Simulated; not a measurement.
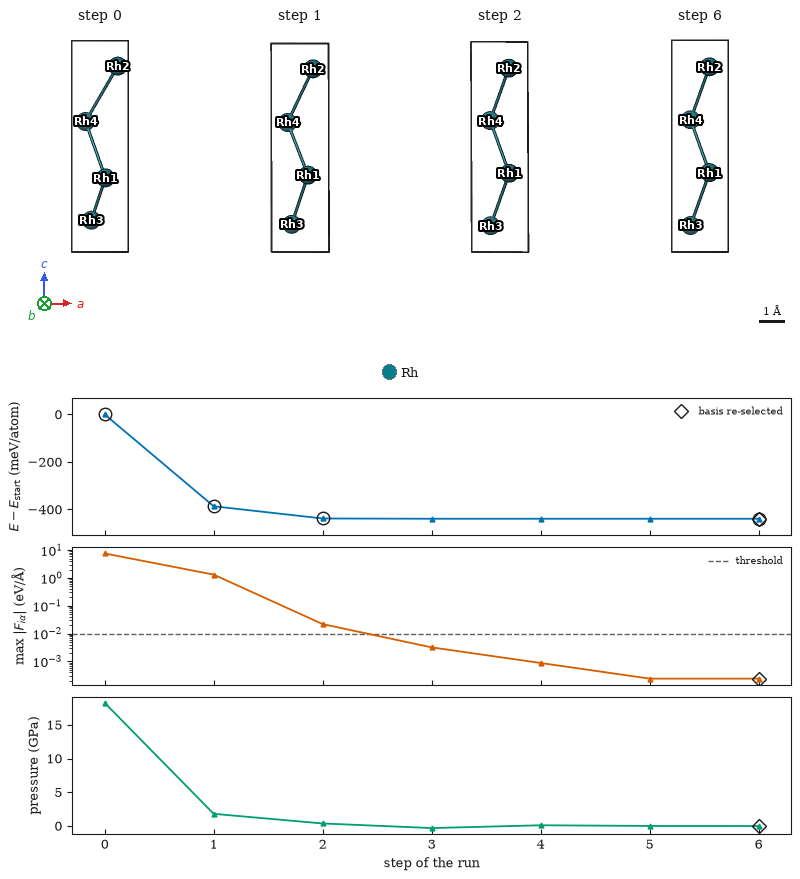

Frames of a relaxation of crystalline Rh (set up in P1), marked on the history of the run. A ball-and-stick model of the cell of the calculation, seen along the b axis.

Case: all atoms moved at random, sigma 0.15 Å for each component; relaxed back.

Method: DFT PBEsol, scalar-relativistic, plane waves, PAW. Settings: plane-wave cutoff 420 eV; k-point mesh 12 × 12 × 4; occupations gaussian; smearing width 0.15 eV; no spin polarisation; cell and atoms relaxed; force threshold 0.01 eV/Å; at most 80 steps.

Question: Describe the path.

Answer: The atom that moves furthest relative to the cell is Rh2 (0.34 Å roughly along [−2 −1 0]). The drawn cell changes at constant volume: a = b 2.689 → 2.686 Å (−0.1 %), c 8.658 → 8.677 Å (+0.2 %). Among the contacts that change: Rh1–Rh3 2.203 → 2.667 Å, Rh1–Rh3 (another image) 2.340 → 2.667 Å, Rh2–Rh4 2.959 → 2.667 Å, Rh2–Rh3 2.934 → 2.667 Å. The space group (tolerance 0.01 Å) goes from P1 (No. 1) to P6_3/mmc (No. 194). The energy falls by 439 meV per atom in 5 accepted moves (6 points after the start). Largest force component: 7.6 eV/Å at the start, 0.00024 eV/Å at the end. The pressure goes from 18.26 to −0.02 GPa. At 1 point the geometry stayed and the basis and grid were re-selected for the new cell (energy shift of less than 0.05 meV per atom at most each time). Energy changes below include the shifts from bases selected anew. From step 0 to 1: Rh2 moves most (0.20 Å), volume +0.2 %, energy −386 meV per atom. From step 1 to 2: Rh2 moves most (0.15 Å), volume −0.2 %, energy −51.4 meV per atom. From step 2 to 6: energy −1.1 meV per atom.

| step | E − E(0), meV/atom | largest force component, eV/Å | pressure, GPa | volume, Å³/atom | note |
| --- | --- | --- | --- | --- | --- |
| 0 | 0.00 | 7.6184 | 18.26 | 13.551 |  |
| 1 | -386.40 | 1.3177 | 1.80 | 13.575 |  |
| 2 | -437.83 | 0.0219 | 0.37 | 13.545 |  |
| 3 | -438.90 | 0.0032 | -0.32 | 13.572 |  |
| 4 | -438.96 | 0.0009 | 0.10 | 13.553 |  |
| 5 | -438.96 | 0.0002 | 0.00 | 13.557 |  |
| 6 | -438.96 | 0.0002 | -0.02 | 13.557 | same geometry, new basis |

Cost: the PBEsol cell relaxation behind this (4 atoms in its input) took 5.7 min (wall time) on one thread of Arm Neoverse V2, with a peak memory of 0.68 GiB. Launch command: `dft run input.yaml --threads 1 --pin off --max-ram 2560MiB --backend cpu --events-out ev --progress --plain --runs-dir out`. The host was shared, and the program was a development build.
